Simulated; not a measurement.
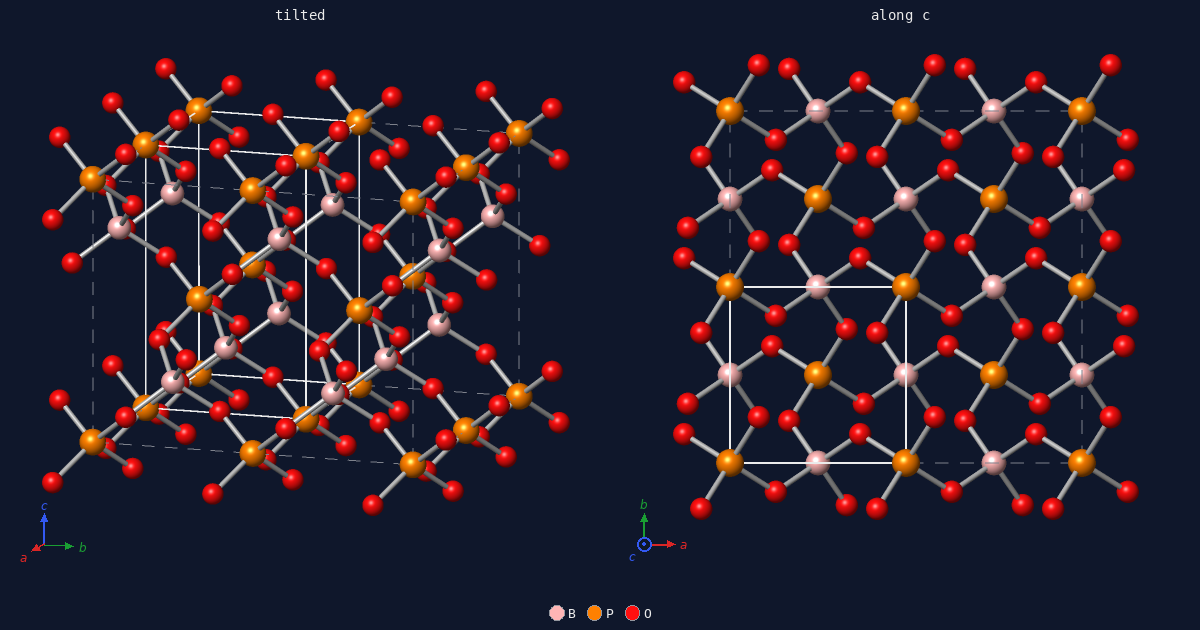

The image is a ball-and-stick drawing of a crystal, viewed slightly off an axis and along the c axis. A 2×2×1 array of cells is drawn; the conventional unit cell has the solid edges. Some neighbours outside the box are added.

BPO4, space group I-4 (No. 82), a = 4.18 Å, b = 4.18 Å, c = 6.66 Å, α = 90.00°, β = 90.00°, γ = 90.00°.

Results below were computed with DFT PBE, scalar-relativistic, plane waves, PAW; the settings were wavefunction cutoff 420 eV, k-points about 0.26 Å⁻¹ apart, Gaussian smearing of 0.02 eV, no spin polarisation.

**Is the electronic structure metallic or gapped?**

An insulator at this level, with a gap of 7.67 eV on the k-mesh (the true edges may lie between mesh points, so the gap can be somewhat smaller).

The cell started as a structure based on an entry of the Crystallography Open Database. It was relaxed at fixed volume with the program, DFT PBE, scalar-relativistic, plane waves, PAW.

At this level of theory the cell isn't at rest (compressed, at 9 GPa), so its distances can differ from those at equilibrium, the more so the softer the solid.

Time and hardware: the PBE fixed-volume relaxation behind this (6 atoms in its input) needed 89 s (wall time) on one thread of Arm Neoverse V1. Command: `dft run input.yaml --threads 1 --pin off --max-ram 2560MiB --backend cpu --events-out ev --progress --plain --runs-dir out`. The host was shared, so the time is rough. The program was a development build.
